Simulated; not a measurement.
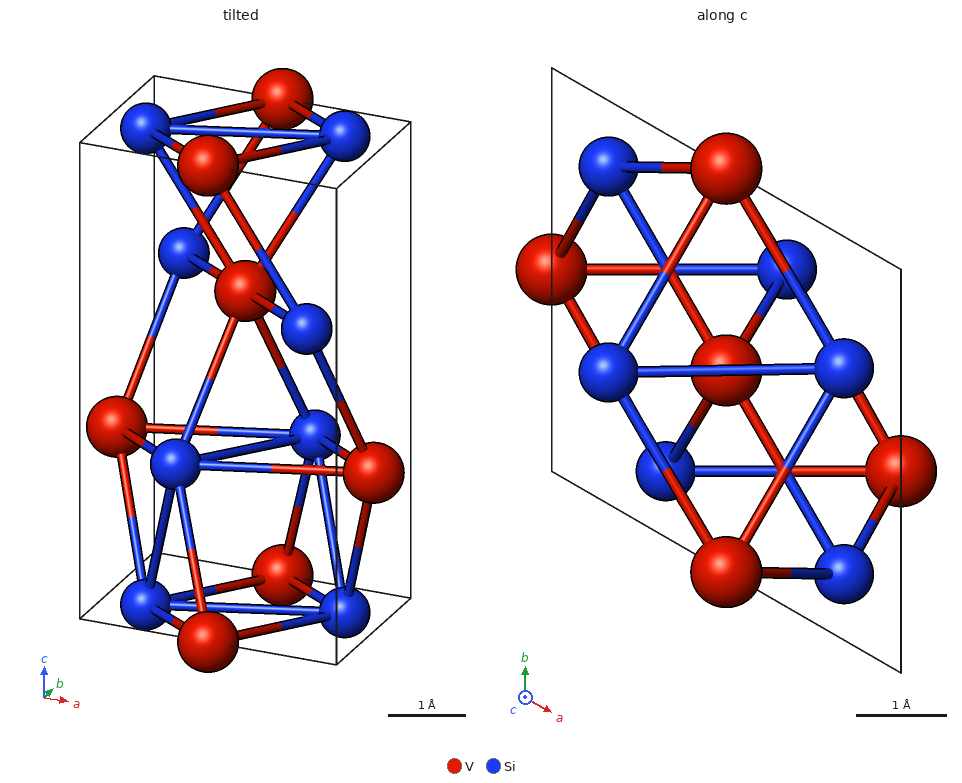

Ball-and-stick model, viewed slightly off an axis and along the c axis. One conventional unit cell is outlined, and atoms on its boundary appear in each equivalent place. Cell: a = 4.52 Å, b = 4.52 Å, c = 6.32 Å, α = 90.00°, β = 90.00°, γ = 120.00°.

The structure was taken from a structure as deposited in the Crystallography Open Database. Earlier steps of the study, as a rule a relaxation of our own, may have changed the cell and positions, so they can lie some per cent off the listed ones. It was run through an electronic-structure code as a DFT input.

### Explain the picture.

Chemical formula VSi2. The lattice is primitive hexagonal and the space group P6_422 (No. 181). Content of the cell: 3 V, 6 Si (Z = 3). The coordination, counted out to bonding distance, is V 10 and Si 10. Some metal-metal contacts may not be counted.

The numbers come from DFT PBEsol, scalar-relativistic, plane waves, PAW, using a cutoff energy of 420 eV, a 12×12×6 grid in reciprocal space, Gaussian smearing of 0.1 eV, no spin polarisation.

### Classify it as metallic or gapped, with the value.

No gap: in this calculation bands cross the Fermi level.

### How charged are the atoms, by the Bader scheme?

V +0.74 e; Si -0.37 e.

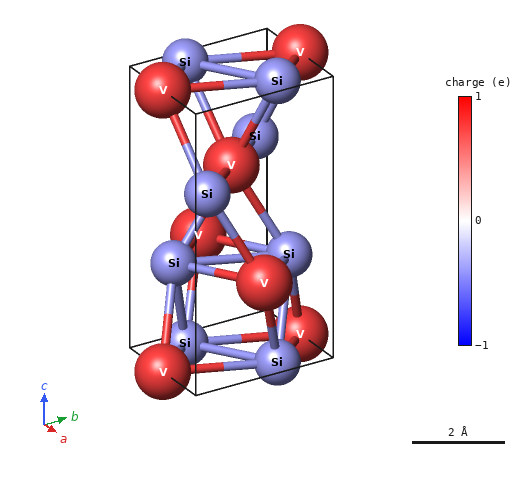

The atoms coloured by those charges. The run's cell of 9 atoms is drawn.

### Does this geometry sit at a stationary point of the energy?

Yes. All forces vanish to within 0.01 eV/Å. The pressure is 0.0 GPa, close to zero.

Timing: a run of the PBEsol single point behind this (9 atoms in its input) took 2.4 min (wall time) on 2 threads of Intel Xeon 6975P-C (Granite Rapids), with a peak memory of 0.93 GiB. Launch command: `dft run input.yaml --threads 2 --pin off --max-ram 5120MiB --backend cpu --events-out ev --progress --plain --runs-dir out`. The host was shared with other jobs. The program was a development build.
